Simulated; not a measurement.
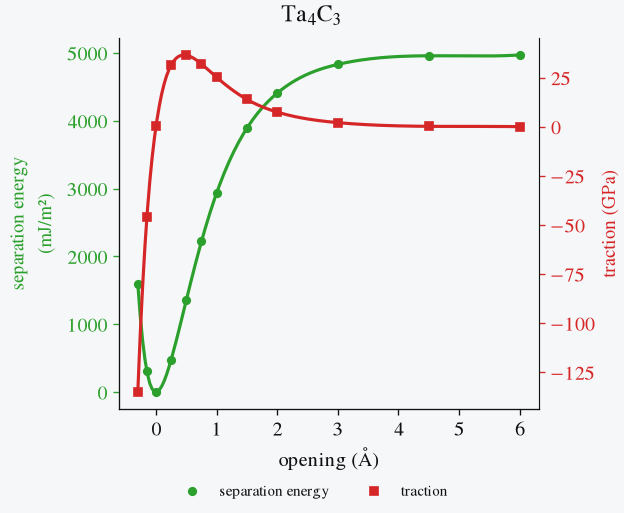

The plot gives the computed separation energy and traction against opening for Ta₄C₃, space group Pm-3m (No. 221).

The given structure:
```yaml
crystal:
  lattice:
    - [0.00000, -4.40260, 0.00000]
    - [0.00000, 0.00000, -4.40260]
    - [8.80520, 0.00000, 0.00000]
  atoms:
    - { symbol: Ta, position: [0.50000, 0.50000, 0.87500] }
    - { symbol: Ta, position: [0.50000, 0.50000, 0.37500] }
    - { symbol: Ta, position: [0.00000, 0.50000, 0.12500] }
    - { symbol: Ta, position: [0.00000, 0.50000, 0.62500] }
    - { symbol: Ta, position: [0.50000, 0.00000, 0.12500] }
    - { symbol: Ta, position: [0.50000, 0.00000, 0.62500] }
    - { symbol: Ta, position: [0.00000, 0.00000, 0.37500] }
    - { symbol: Ta, position: [0.00000, 0.00000, 0.87500] }
    - { symbol: C, position: [0.00000, 0.00000, 0.12500] }
    - { symbol: C, position: [0.00000, 0.00000, 0.62500] }
    - { symbol: C, position: [0.50000, 0.00000, 0.87500] }
    - { symbol: C, position: [0.50000, 0.00000, 0.37500] }
    - { symbol: C, position: [0.00000, 0.50000, 0.87500] }
    - { symbol: C, position: [0.00000, 0.50000, 0.37500] }
```

Computed with an electronic-structure code: rigid opening of a crystal across a plane by lengthening cell vector c along the normal, one cut a cell, unrelaxed, by plane-wave density functional theory with PAW datasets, free energies less that of the undisturbed cell; scalar-relativistic. Level: PBEsol, no spin polarisation.

wave cutoff 420 eV; k mesh 9×9×5; occupations Gaussian; smearing width 0.15 eV; k shift (0, 0, 0) (mesh steps); start relaxed; height of the cut 0 (fraction of cell vector c).

> What work of separation does the curve reach?

The energy levels off at about 4970 mJ/m², the work of separating the two rigid halves, or 2480 mJ/m² for each new face on average.

> Does the undistorted structure sit at the bottom of the curve?

Yes: the energy rises on both sides of the starting structure, which is therefore a minimum along this path.

Timing: 12 of the runs behind this (PBEsol single point; inputs of 14 atoms) took 11 to 34 s of wall time each (median 21 s), on 2 threads of Intel Xeon Platinum 8488C (Sapphire Rapids). Launch command: `dft run input.yaml --threads 2 --pin off --max-ram 5120MiB --backend cpu --events-out ev --progress --plain --runs-dir out`. The hosts were shared with other jobs. The program was a development build.
